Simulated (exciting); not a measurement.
**Dy: 7 runs along one coordinate**

System: Dy (1 atom in the cell).
Method: Kohn-Sham DFT of a periodic cell, PBEsol, all-electron LAPW+lo, shipped species files, spin-polarised (exciting sodium).

The 7 runs differ only in the geometry, by an even scaling of the cell at fixed fractional positions. The structure derives from a Materials Project entry.

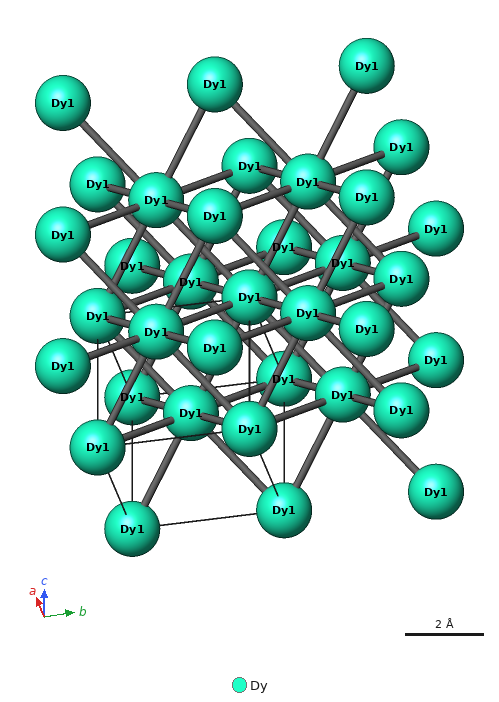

Figure 1. The structure of run 4 (ball-and-stick view of the cell 2 times as large as that of the calculation, set on its symmetry axes, repeated 2 × 2 × 2, seen at an oblique angle; atoms are numbered from 1 in the order of the input). An atom can appear more than once, as a periodic image.

**Input of run 4**
```
<input>
  <title>Dy</title>
  <structure speciespath="./" tshift="false">
    <crystal scale="1">
      <basevect>-3.780174404689 3.780174404689 3.780174404689</basevect>
      <basevect>3.780174404689 -3.780174404689 3.780174404689</basevect>
      <basevect>3.780174404689 3.780174404689 -3.780174404689</basevect>
    </crystal>
    <species speciesfile="Dy.xml" rmt="2.3">
      <atom coord="0.000000000000 0.000000000000 0.000000000000" bfcmt="0 0 -8"/>
    </species>
  </structure>
  <groundstate do="fromscratch" ngridk="9 9 9" rgkmax="9.5" gmaxvr="14" lmaxapw="10" lmaxmat="10" lmaxvr="8" xctype="GGA_PBE_SOL" stype="Fermi Dirac" swidth="0.00183747" nempty="22" ValenceRelativity="iora*" epsengy="1e-05" epspot="1e-05" maxscl="90" tforce="true" outputlevel="normal">
    <spin reducebf="0.5"/>
  </groundstate>
</input>
```

Command:
```bash
OMP_NUM_THREADS=1 exciting_smp
```

Run 6 has the same physical settings and fractional positions; its lattice vectors (Å) are:
```
  -2.026706    2.026706    2.026706
   2.026706   -2.026706    2.026706
   2.026706    2.026706   -2.026706
```

**Results, with one run withheld**

| run | volume per atom (Å³) | free energy per atom, from the lowest run given (meV) |
| --- | --- | --- |
| 1 | 30.097 | 2.33 |
| 2 | 30.738 | 0.00 |
| 3 | 31.378 | 0.76 |
| 4 | 32.018 | 4.45 |
| 5 | 32.659 | 9.10 |
| 6 | 33.299 | ? |
| 7 | 33.939 | 23.80 |

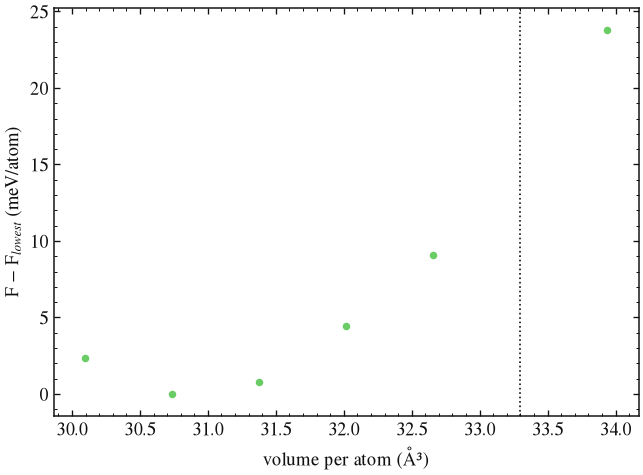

Figure 2. Free energy per atom of the runs given; the dotted line marks run 6.

Estimate the energy of run 6 from the others.

A cubic polynomial in V^(−2/3) (the Birch–Murnaghan form), fitted to the 6 runs given, misses them by at most 0.32 meV per atom. With x = V^(−2/3) − 0.09970 Å⁻², it reads F = 2.5866 − 2613.1 x + 6.2168e+05 x² + 1.9721e+07 x³ (meV per atom). At run 6 it gives 15.98 meV per atom, and the run itself gives 16.16. The fit has its minimum at 30.867 Å³ per atom, where V d²F/dV² gives 35.1 GPa: the bulk modulus at this level, since symmetry fixes the shape and the positions.

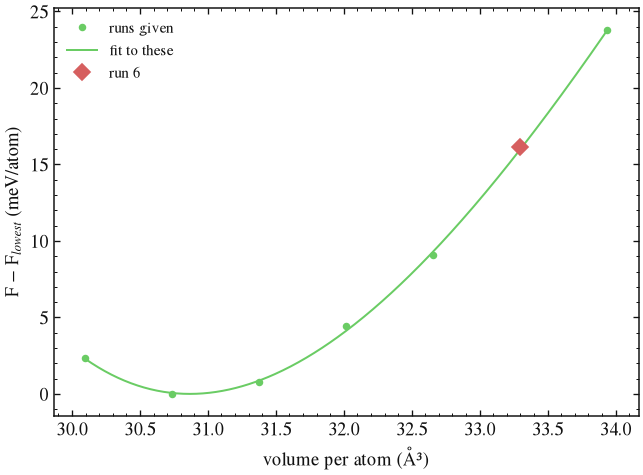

Figure 3. The fit and the withheld run.

**Some lines of the output (run 6)**
```
[...]
 Total energy                               :    -12164.37985601
 DOS at Fermi energy (states/Ha/cell)       :       129.53478036
 Absolute change in total energy   (target) :  0.449738E-04  ( 0.100000E-04)
 Total energy                               :    -12164.37983223
 DOS at Fermi energy (states/Ha/cell)       :       129.53488607
 Absolute change in total energy   (target) :  0.237794E-04  ( 0.100000E-04)
 Total energy                               :    -12164.37983784
 DOS at Fermi energy (states/Ha/cell)       :       129.53486048
 Absolute change in total energy   (target) :  0.560999E-05  ( 0.100000E-04)
 Total energy                               :    -12164.37984016
 DOS at Fermi energy (states/Ha/cell)       :       129.53485412
 Absolute change in total energy   (target) :  0.232145E-05  ( 0.100000E-04)
 Total energy                               :    -12164.37983697
 DOS at Fermi energy (states/Ha/cell)       :       129.53486176
```

Notes: Points of doubt noted for this run: forces with spin.

Wall time of the runs: PBEsol equation of state (6 runs), 2.9 to 3.7 min each; PBEsol single point, 3.4 min. They ran on one thread of Intel Xeon Platinum 8259CL (Skylake/Cascade Lake). Each time covers all that its run computed. The hosts were shared with other jobs.
